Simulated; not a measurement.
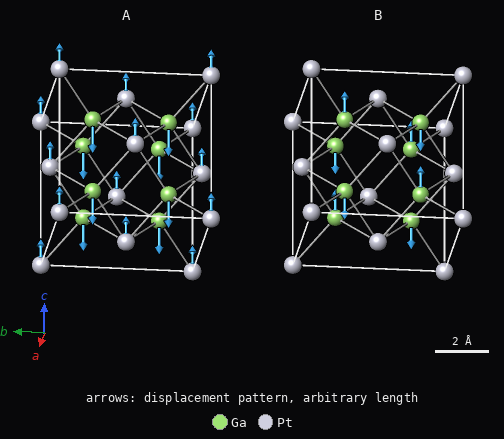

Modes of solid Ga2Pt, space group Fm-3m (No. 225), at the zone centre (one member of each degenerate set). The blue arrows are the displacements of the atoms (eigenvector over the root of the mass), of arbitrary overall length and sign. Style: ball-and-stick. Shown: the conventional cell (4 times the calculation's cell), from a free direction. Lengths and directions refer to the drawn axes.

Computed with an electronic-structure code, DFT LDA, scalar-relativistic, plane waves, PAW.

The frequencies depend somewhat on the k-mesh and the smearing.

> Which are infrared-active and which Raman-active?

A is T₁u, infrared-active by symmetry (171 cm⁻¹). B is T₂g, Raman-active by symmetry (174 cm⁻¹). The crystal has a centre of inversion, so no mode is both. In a metal the free carriers screen the infrared response.

A run of the LDA phonon calculation behind this took 79 s of wall time on one thread of Arm Neoverse V2, with a peak memory of 0.91 GiB. The host was shared with other jobs. The program was a development build.
